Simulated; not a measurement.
## Two runs on W12BS24

System: W12BS24 (defect cell, 37 atoms in the cell, total charge +1).
Method of the first run: DFT PBE, scalar-relativistic, plane waves, PAW, spin-polarised.

The structure derives from a Materials Project entry. Text and figures count atoms from 1; the logs count them from 0 in places.

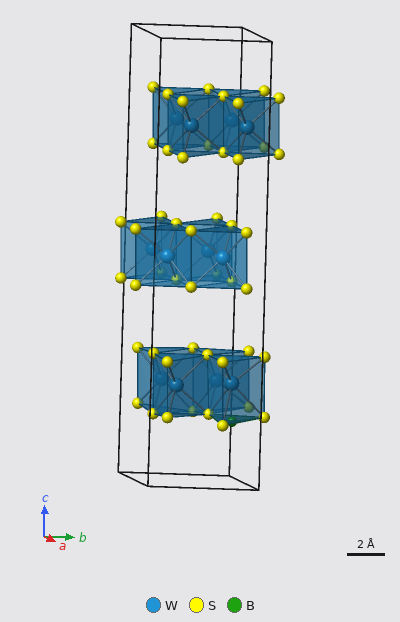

The structure (polyhedral view of the cell of the calculation, with the vacuum cut short, seen slightly off an axis; polyhedra are completed across the faces of the cell). An atom can appear more than once, as a periodic image.

### Input file, the first run
```yaml
crystal:
  lattice:
    - [-3.182954, -5.513038, 0.0]
    - [3.182954, -5.513038, 0.0]
    - [-1.591477, -2.756519, 28.532218]
  atoms:
    - { symbol: W, position: [0.8399929188, 0.6612884063, 0.6599346321] }
    - { symbol: W, position: [0.339358754, 0.6613634934, 0.6599271104] }
    - { symbol: W, position: [0.8397456906, 0.1612920761, 0.6599474619] }
    - { symbol: W, position: [0.3394394369, 0.161700706, 0.6599330154] }
    - { symbol: W, position: [0.8734747894, 0.3317970694, 0.9213600903] }
    - { symbol: W, position: [0.3735533184, 0.3317786504, 0.9213601598] }
    - { symbol: W, position: [0.8734820585, 0.8318245283, 0.9213600859] }
    - { symbol: W, position: [0.3735326433, 0.8317783141, 0.9213602388] }
    - { symbol: W, position: [0.6331498624, 0.328305274, 0.3988039357] }
    - { symbol: W, position: [0.1326686917, 0.331452034, 0.3974278784] }
    - { symbol: W, position: [0.6334466007, 0.8271909605, 0.4061429684], spin: 0.2 }
    - { symbol: W, position: [0.1369451063, 0.8225987226, 0.3980734837] }
    - { symbol: S, position: [0.6793479201, 0.6651228986, 0.9763766656] }
    - { symbol: S, position: [0.1793287245, 0.6651282348, 0.9763713677] }
    - { symbol: S, position: [0.6793385015, 0.1651245508, 0.9763825745] }
    - { symbol: S, position: [0.1793307784, 0.1651373568, 0.9763690764] }
    - { symbol: S, position: [0.9489401418, 0.6548562741, 0.4555438666] }
    - { symbol: S, position: [0.4331707134, 0.6565632511, 0.455653299] }
    - { symbol: S, position: [0.9413963055, 0.1586647543, 0.4524941031] }
    - { symbol: S, position: [0.4300407652, 0.171896167, 0.4550650025] }
    - { symbol: S, position: [0.9787188062, 0.3280723704, 0.7149817178] }
    - { symbol: S, position: [0.4788687594, 0.3280674873, 0.7149562706] }
    - { symbol: S, position: [0.9787362244, 0.8281302841, 0.7150011407] }
    - { symbol: S, position: [0.4788484786, 0.8280485903, 0.7148804494] }
    - { symbol: S, position: [0.7343675104, 0.6651227402, 0.8663365682] }
    - { symbol: S, position: [0.2343441889, 0.6651278322, 0.8663419501] }
    - { symbol: S, position: [0.7343643861, 0.1651244054, 0.8663305887] }
    - { symbol: S, position: [0.2343438426, 0.1651364839, 0.866344202] }
    - { symbol: S, position: [1.0244357332, 0.6510800324, 0.3318539048], spin: 0.2 }
    - { symbol: S, position: [0.5047442699, 0.6625815944, 0.340203999], spin: 0.2 }
    - { symbol: S, position: [0.9949994053, 0.1596704212, 0.3434848172] }
    - { symbol: S, position: [0.4998858025, 0.1638507538, 0.337204631], spin: 0.2 }
    - { symbol: S, position: [0.533956127, 0.3280179188, 0.6049114137] }
    - { symbol: S, position: [0.0337318955, 0.3280552854, 0.6048968507] }
    - { symbol: S, position: [0.5338196882, 0.8280520987, 0.6049762923] }
    - { symbol: S, position: [0.0337516141, 0.8281885455, 0.6048692686] }
    - { symbol: B, position: [0.6890976559, 0.8244339489, 0.3315105066], spin: 0.2 }
magnetization:
  spin_polarized: true
total_charge: 1
basis:
  ecutwfc: 420
  fft_grid_basis: typed
kpoints:
  mp_grid: { grid: [2, 2, 2] }
hamiltonian:
  xc: pbe
  pseudopotentials: { kind: paw }
scf:
  occupations: { method: gaussian, width: 0.05 }
output:
  forces: true
  stress: false
  eigenvalues: true
  bader: true
  write_density: true
  volumetric_format: npy
  populations: true
```

Command:
```bash
dft run input.yaml --threads 4 --pin off --max-ram 10240MiB --backend cpu --events-out ev --progress --plain --runs-dir out
```

Hardware: 4 threads of Arm Neoverse V2, 24 GiB of memory available, shared host.

### Output, shortened to warnings, some set-up lines, iterations and results (the first run)
```
Basis set: ecut = 420 eV, 19635 PW (Γ), exchange–correlation on 90×90×384 points (8 copies of the dense FFT grid, shifted against one another)
Symmetry: 1 space group operations
k-points: 8
[...]
SCF iter   1: F=—  HF=-146458.414260 eV  |F-HF|=—  |Δ(HF+E_count)|=         —  Δρ=1.90e-2 (↑1.90e-2 ↓1.85e-2)  dr2=8.57e1  dr2_m=2.53e-2  M=0.235 μB ∫|m|=0.326 μB  β_m=0.30  …
SCF iter   2: F=—  HF=-146456.787858 eV  |F-HF|=—  |Δ(HF+E_count)|=    1.63e0  Δρ=1.25e-2 (↑1.25e-2 ↓1.19e-2)  dr2=2.88e1  dr2_m=2.11e-2  M=0.014 μB ∫|m|=0.123 μB  β_m=0.35  …
SCF iter   3: F=—  HF=-146456.668704 eV  |F-HF|=—  |Δ(HF+E_count)|=   1.19e-1  Δρ=1.46e-2 (↑1.42e-2 ↓1.46e-2)  dr2=3.40e2  dr2_m=6.31e-3  M=0.088 μB ∫|m|=0.125 μB  β_m=0.24  …
SCF iter   4: F=—  HF=-146455.605090 eV  |F-HF|=—  |Δ(HF+E_count)|=    1.06e0  Δρ=7.52e-3 (↑7.52e-3 ↓7.47e-3)  dr2=7.94e0  dr2_m=5.86e-3  M=0.242 μB ∫|m|=0.260 μB  β_m=0.28  …
SCF iter   5: F=—  HF=-146455.850637 eV  |F-HF|=—  |Δ(HF+E_count)|=   2.46e-1  Δρ=4.43e-3 (↑4.42e-3 ↓4.43e-3)  dr2=5.78e0  dr2_m=2.93e-3  M=0.064 μB ∫|m|=0.096 μB  β_m=0.37  …
[... 31 lines ...]
SCF iter  37: F=-146455.318586 eV  HF=-146455.318586 eV  |F-HF|=7.64e-8  |Δ(HF+E_count)|=   1.90e-7  Δρ=1.91e-6 (↑1.34e-6 ↓1.91e-6)  dr2=1.09e-7  dr2_m=1.69e-8  M=-0.486 μB …
SCF iter  38: F=-146455.318586 eV  HF=-146455.318586 eV  |F-HF|=3.75e-9  |Δ(HF+E_count)|=   1.47e-8  Δρ=8.91e-7 (↑8.51e-7 ↓8.91e-7)  dr2=7.21e-9  dr2_m=6.55e-9  M=-0.486 μB …
SCF iter  39: F=-146455.318586 eV  HF=-146455.318586 eV  |F-HF|=3.26e-9  |Δ(HF+E_count)|=   3.99e-9  Δρ=2.47e-7 (↑2.01e-7 ↓2.47e-7)  dr2=3.88e-9  dr2_m=2.45e-10  M=-0.486 μB …
SCF iter  40: F=-146455.318586 eV  HF=-146455.318586 eV  |F-HF|=5.82e-11  |Δ(HF+E_count)|=  5.82e-11  Δρ=1.09e-7 (↑1.09e-7 ↓8.01e-8)  dr2=4.28e-10  dr2_m=5.38e-11  M=-0.486 …
SCF 1 converged in 40 iterations: F = -146455.318586 eV  dr2 = 4.28e-10
at 8 of the mixer's solves, the last at iteration 29, it left a direction of its history that read negative out of its fit and stepped the other way along it
SCF converged after 40 iterations
Magnetization: -0.4856 μB (156.7572 up, 157.2428 down)
Absolute magnetization: 0.5547 μB (∫|ρ↑−ρ↓|, with the PAW one-centre terms)
Spin contamination: 0.0035 ħ² per cell (⟨S²⟩ above its minimum at these occupations)
Per-site moments (μB) at R_I (Å): [(-6.737745452083331e-5, 0.9969400971337694), (-8.499899608432758e-5, 0.9969254594333495), (-0.00013319732615577163, 0.9969378679177103), (-9.899878762741205e-5, 0.9969144606526975), (5.781067274606617e-5, 0.9969339965953549), (5.784617611100525e-5, …
Free energy (F): -146455.318586 eV
Harris-Foulkes:  -146455.318586 eV  (|F-HF|=5.82e-11)
Internal energy: -146455.315565 eV  (E = F + TS)
E sigma→0 (E₀):  -146455.317075 eV
Entropy (-TS):   -0.003021 eV (-0.082 meV/atom)
Fermi energy:    5.254765 eV
--- Per-component energies (eV) ---
  E_band       = -4173.154876
  E_kinetic    = 8011.144473
  E_local      = -102350.596929  (includes V_loc(G=0)·N_el)
  E_nonlocal   = 698.741854
  E_hartree    = 48042.204508
  E_xc         = -5559.755743
  E_vxc        = -4994.392217  (∫ρ·V_xc dr)
  E_paw        = -117234.653939  (= ΣΔE_a)
[...]
```

For the second run the input was changed thus:
```diff
-total_charge: 1
```

What does this change do to the results?

The total energies belong to different systems, so their difference says nothing on which is more stable or more accurate. The net moment of the cell goes from −0.49 to 0.00 μB. The largest force goes from 0.577 to 0.057 eV/Å. A charged cell is computed with a uniform neutralising background, so its energy and pressure depend on the cell and aren't those of a real crystal. The SCF takes 19 iterations against 40. On the same kind of shared host the second run took about 0.56 times as long.

### Output, shortened to warnings, some set-up lines, iterations and results (the second run)
```
WARN: the starting moments were not kept: the SCF closed with an absolute magnetisation of 1.8e-4 μB, where they sum to 1 μB in size (5 sites). That is at most 0.1 of that sum. Measured as dr2_m measures the in/out step, that magnetisation stands 2.1e-9 eV from none, at or under the dr2_threshold of 1.0e-7 eV: it is no larger than a step whose dr2_m would equal this threshold. The system may hold …
Basis set: ecut = 420 eV, 19635 PW (Γ), exchange–correlation on 90×90×384 points (8 copies of the dense FFT grid, shifted against one another)
Symmetry: 1 space group operations
k-points: 8
[...]
SCF iter   1: F=—  HF=-146447.319472 eV  |F-HF|=—  |Δ(HF+E_count)|=         —  Δρ=1.91e-2 (↑1.91e-2 ↓1.91e-2)  dr2=1.81e1  dr2_m=3.41e-2  M=0.067 μB ∫|m|=0.125 μB  β_m=0.30  …
SCF iter   2: F=—  HF=-146447.451650 eV  |F-HF|=—  |Δ(HF+E_count)|=   1.32e-1  Δρ=1.25e-2 (↑1.23e-2 ↓1.25e-2)  dr2=7.21e0  dr2_m=1.72e-2  M=0.082 μB ∫|m|=0.114 μB  β_m=0.50  …
SCF iter   3: F=—  HF=-146449.537467 eV  |F-HF|=—  |Δ(HF+E_count)|=    2.09e0  Δρ=4.63e-3 (↑4.49e-3 ↓4.63e-3)  dr2=8.93e-1  dr2_m=1.92e-3  M=0.068 μB ∫|m|=0.089 μB  β_m=0.58  …
SCF iter   4: F=—  HF=-146449.753351 eV  |F-HF|=—  |Δ(HF+E_count)|=   2.16e-1  Δρ=1.34e-3 (↑1.32e-3 ↓1.34e-3)  dr2=1.37e-1  dr2_m=5.87e-5  M=0.055 μB ∫|m|=0.066 μB  β_m=0.68  …
SCF iter   5: F=—  HF=-146449.762715 eV  |F-HF|=—  |Δ(HF+E_count)|=   9.36e-3  Δρ=8.72e-4 (↑8.72e-4 ↓8.70e-4)  dr2=9.65e-2  dr2_m=1.45e-5  M=0.043 μB ∫|m|=0.051 μB  β_m=0.61  …
[... 10 lines ...]
SCF iter  16: F=—  HF=-146449.758625 eV  |F-HF|=—  |Δ(HF+E_count)|=   1.03e-8  Δρ=2.49e-6 (↑2.49e-6 ↓2.21e-6)  dr2=2.61e-7  dr2_m=2.84e-8  M=0.003 μB ∫|m|=0.003 μB  β_m=0.72  …
SCF iter  17: F=—  HF=-146449.758625 eV  |F-HF|=—  |Δ(HF+E_count)|=   1.05e-7  Δρ=1.23e-6 (↑1.15e-6 ↓1.23e-6)  dr2=8.58e-8  dr2_m=4.94e-9  M=0.001 μB ∫|m|=0.001 μB  β_m=0.72  …
SCF iter  18: F=—  HF=-146449.758625 eV  |F-HF|=—  |Δ(HF+E_count)|=   2.84e-8  Δρ=5.74e-7 (↑5.19e-7 ↓5.74e-7)  dr2=1.94e-8  dr2_m=7.57e-10  M=0.000 μB ∫|m|=0.000 μB  β_m=0.80 …
SCF iter  19: F=-146449.758625 eV  HF=-146449.758625 eV  |F-HF|=1.11e-8  |Δ(HF+E_count)|=   1.14e-8  Δρ=3.72e-7 (↑3.72e-7 ↓3.67e-7)  dr2=1.55e-8  dr2_m=5.12e-11  M=0.000 μB …
SCF 1 converged in 19 iterations: F = -146449.758625 eV  dr2 = 1.55e-8
WARN: the starting moments were not kept: the SCF closed with an absolute magnetisation of 1.8e-4 μB, where they sum to 1 μB in size (5 sites). That is at most 0.1 of that sum. Measured as dr2_m measures the in/out step, that magnetisation stands 2.1e-9 eV from none, at or under the dr2_threshold …
SCF converged after 19 iterations
Magnetization: 0.0002 μB (157.5001 up, 157.4999 down)
Absolute magnetization: 0.0002 μB (∫|ρ↑−ρ↓|, with the PAW one-centre terms)
Spin contamination: 0.0000 ħ² per cell (⟨S²⟩ above its minimum at these occupations)
[...]
```

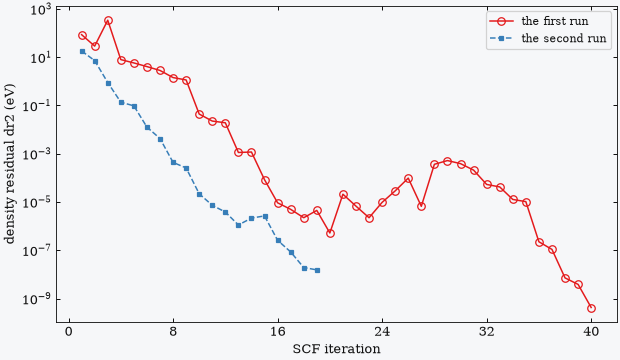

Convergence of the two runs: density residual dr2 against the SCF iteration. The first run takes 40 iterations in all, and the second run takes 19.

### The two runs side by side

| quantity | the first run | the second run |
| --- | --- | --- |
| outcome | converged | converged |
| free energy per atom (eV) | −3958.2519 | −3958.1016 |
| gap on the mesh (eV) | 0.00 | 0.00 |
| net moment of the cell (μB) | −0.49 | 0.00 |
| absolute moment of the cell (μB) | 0.55 | 0.00 |
| largest force (eV/Å) | 0.577 | 0.057 |
| SCF iterations | 40 | 19 |
| irreducible k-points | 8 | 8 |
| plane waves at Γ | 19635 | 19635 |
| wall time (shared host) | 6.5 min | 3.7 min |

For both runs: Spin–orbit coupling is left out, which matters for W. The k-point mesh may be coarse for a cell of this size, so the results may not be converged. For the first run: The cell is charged and computed with a neutralising background, so its energy and pressure depend on the cell and aren't those of a real crystal. For the second run: Warnings: starting moments were lost or changed.
